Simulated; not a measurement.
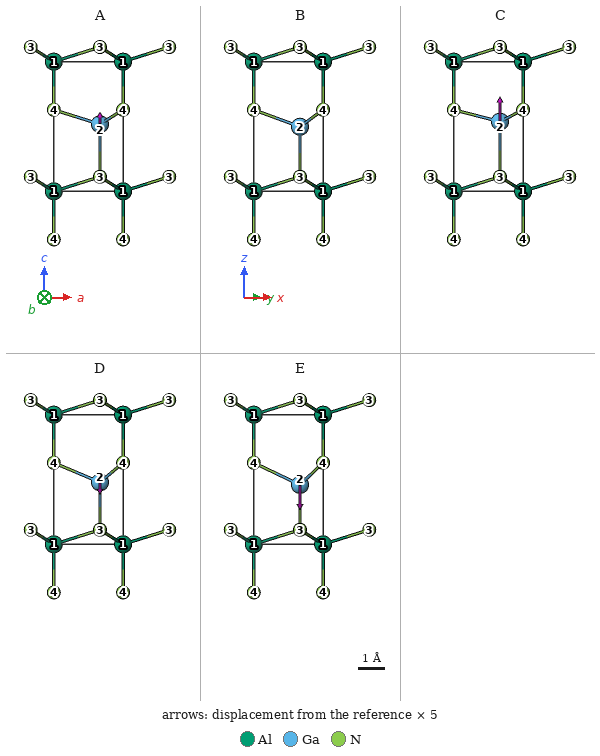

Solid AlGaN2 (P3m1): the whole Ga sublattice is shifted rigidly, along Cartesian [0 0 1], all else fixed. The picture is a ball-and-stick view of the cell of the calculation, seen along the b axis. Purple arrows: displacements from the reference.

Level of theory: DFT r2SCAN, scalar-relativistic, plane waves, PAW. (plane-wave cutoff 500 eV; k-point mesh 12 × 12 × 6; occupations gaussian; smearing width 0.05 eV; no spin polarisation). Energies (free energies at the smearing named) are counted from the cell as listed in its source, which wasn't relaxed.

Q: Rank the frames from lowest to highest energy.

A: Lowest first: B (the displacement 0.00 Å, 0 meV/cell), A (the displacement 0.10 Å, 89 meV/cell), D (the displacement −0.10 Å, 117 meV/cell), C (the displacement 0.20 Å, 319 meV/cell), E (the displacement −0.20 Å, 525 meV/cell). Over the whole scan: of the computed points the lowest is at the displacement 0.00 Å, 0 meV/cell. At the ends of the scan the energy is 525 meV/cell (−0.20 Å) and 319 meV/cell (0.20 Å). The curvature at zero is about 21 eV/Å² per cell. The well is lopsided: at ±0.200 Å the energy is 1.6 times higher on the negative side. At the highest point the shortest interatomic distance is 1.76 Å, against 1.89 Å in the reference. The distortion keeps the space group P3m1.

Cost: 10 of the runs behind this (r2SCAN single point; inputs of 4 atoms) took 22 to 29 s of wall time each (median 27 s), on one thread of Arm Neoverse V2 or Intel Xeon at 2.5 GHz (Skylake/Cascade Lake). Launch command: `dft run input.yaml --threads 1 --pin off --max-ram 2560MiB --backend cpu --events-out ev --progress --plain --runs-dir out`. The hosts were shared, so the times are rough. The program was a development build.
